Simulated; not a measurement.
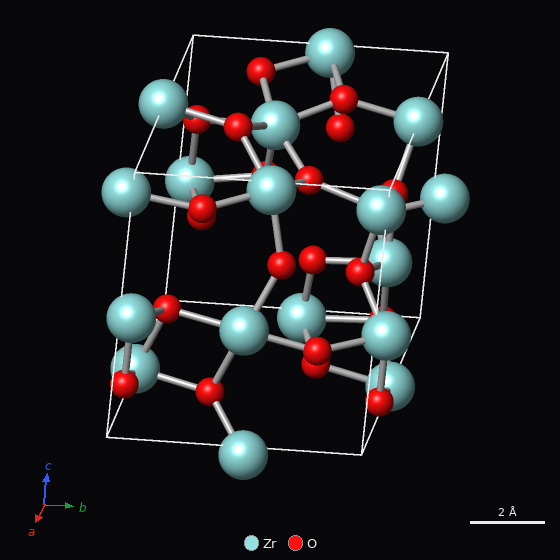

Ball-and-stick drawing of the structure, looking from a general direction. One supercell is framed, with atoms on its boundary repeated. The host is ZrO2, in a cell of 24 sites, and the cell is neutral.

What kind of defect was put in?

A zirconium vacancy. Around the empty site lie six O at about 2.2 to 2.4 Å.

Method used: DFT PBEsol, scalar-relativistic, plane waves, PAW. It ran with a kinetic-energy cutoff of 420 eV, the zone sampled with 2×2×2 points, Gaussian smearing of 0.02 eV, collinear spins.

Is the defect spin-polarised?

Yes, a net moment of 4.0 μB per cell in this solution, though bands are partly filled on the k-mesh, so it needn't be a moment of the defect.

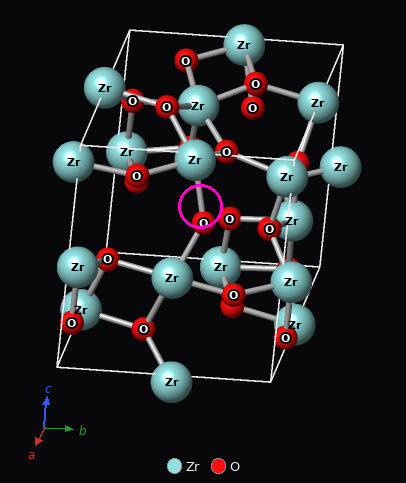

The same cell with a ring at the defect's site.

The atoms were relaxed in the host's cell with DFT PBEsol, scalar-relativistic, plane waves, PAW.

The PBEsol relaxation behind this (23 atoms in its input) took 2.7 min of wall time on 8 threads of Arm Neoverse V1, with a peak memory of 1.4 GiB. The machine was shared with other jobs. The program was a development build.
